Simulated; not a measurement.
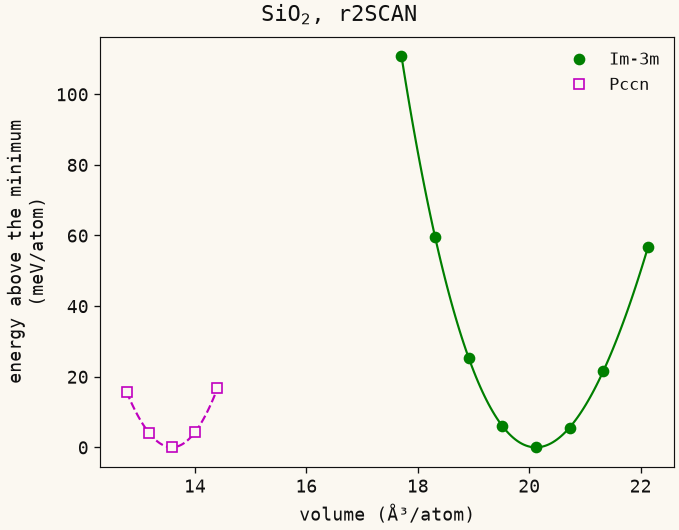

Method: third-order Birch-Murnaghan fit to density functional energies at scaled volumes of the given relaxed cell, shape and atoms relaxed at each volume (as far as symmetry leaves them free); energies count from the fitted minimum; plane waves with PAW datasets, Γ-centred k mesh. Level: r2SCAN, no spin polarisation.

- wave cutoff: 500 eV
- occupations: Gaussian
- smearing width: 0.02 eV

Figure. Energy above the minimum against volume, with one curve for each structure, for SiO₂. Each energy curve has its own zero, so the curves don't rank the structures.

Settings that differ: Im-3m: k mesh 4×4×4; Pccn: k mesh 6×4×4.

The fitted equilibrium volumes, smallest first, are Pccn 13.58, Im-3m 20.12 Å³/atom. The fitted bulk moduli, smallest first, are Im-3m 103, Pccn 107 GPa.

Caveats: pressure derivative unusual (Pccn).

Time and hardware: 13 of the runs behind this (inputs of 24 atoms) needed 1.8 to 5.6 min of wall time each (median 2 min), on 4 threads of Intel Xeon at 2.5 GHz (Skylake/Cascade Lake) or Intel Xeon at 2.7 GHz. The hosts were shared, so the times are rough. The program was a development build.
